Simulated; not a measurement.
System: NiGe.

Input

```
crystal:
  lattice:
    - [5.3107947876, 0.0, 0.0]
    - [0.0, 3.4400167648, 0.0]
    - [0.0, 0.0, 5.6818649238]
  atoms:
    - { symbol: Ni, position: [0.9929865338, 0.75, 0.1888713156] }
    - { symbol: Ni, position: [0.0070134662, 0.25, 0.8111286844] }
    - { symbol: Ni, position: [0.5070134662, 0.25, 0.6888713156] }
    - { symbol: Ni, position: [0.4929865338, 0.75, 0.3111286844] }
    - { symbol: Ge, position: [0.8116425502, 0.75, 0.5883967035] }
    - { symbol: Ge, position: [0.1883574498, 0.25, 0.4116032965] }
    - { symbol: Ge, position: [0.6883574498, 0.25, 0.0883967035] }
    - { symbol: Ge, position: [0.3116425502, 0.75, 0.9116032965] }
basis:
  ecutwfc: 420
kpoints:
  mp_grid: { grid: [8, 12, 8] }
hamiltonian:
  xc: pbesol
scf:
  occupations: { method: gaussian, width: 0.15 }
output:
  forces: true
  stress: true
  eigenvalues: true
  write_density: true
  write_potential: true
  elf: true
  volumetric_format: npy
```

Command:

```sh
dft run input.yaml --threads 2 --pin off --max-ram 5120MiB --backend cpu --events-out ev --progress --plain --runs-dir out
```

Below, planes, directions and counts refer to the conventional cell (a = 5.31 Å, b = 3.44 Å, c = 5.68 Å, α = 90.00°, β = 90.00°, γ = 90.00°).

Space group Pnma; changed on purpose from its base cell (strain -0.0100 x Voigt [0, 0, 1, 0, 0, 0], atoms carried along); computed without spin polarisation.

Computed with DFT PBEsol, scalar-relativistic, plane waves, PAW.

> What can the converged valence pseudo-density and electron localisation function tell about the bonding?

Ni–Ge (2.31 Å): ρ is about 0.49 e/Å³ halfway; the ELF is about 0.40 at the midpoint.
Ni–Ge (2.37 Å): ρ at the midpoint is about 0.45 e/Å³; the ELF is about 0.45 at the midpoint.

> Metal or insulator at this level of theory?

It has no gap at the Fermi level in this calculation.

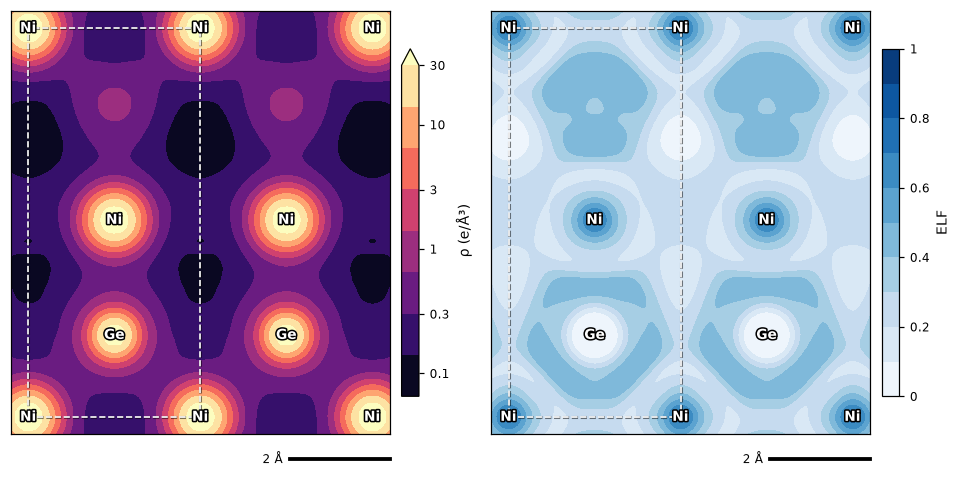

Computed valence pseudo-density and electron localisation function on the (101) plane of the conventional cell, in this order. Atoms just off the plane (Ge, 0.8 Å away) can leave unmarked features too.

The PBEsol single point behind this (8 atoms in its input) took 17 s (wall time) on 2 threads of AMD EPYC 9R45 (Zen 5), with a peak memory of 1.2 GiB. The host was shared, and the program was a development build.
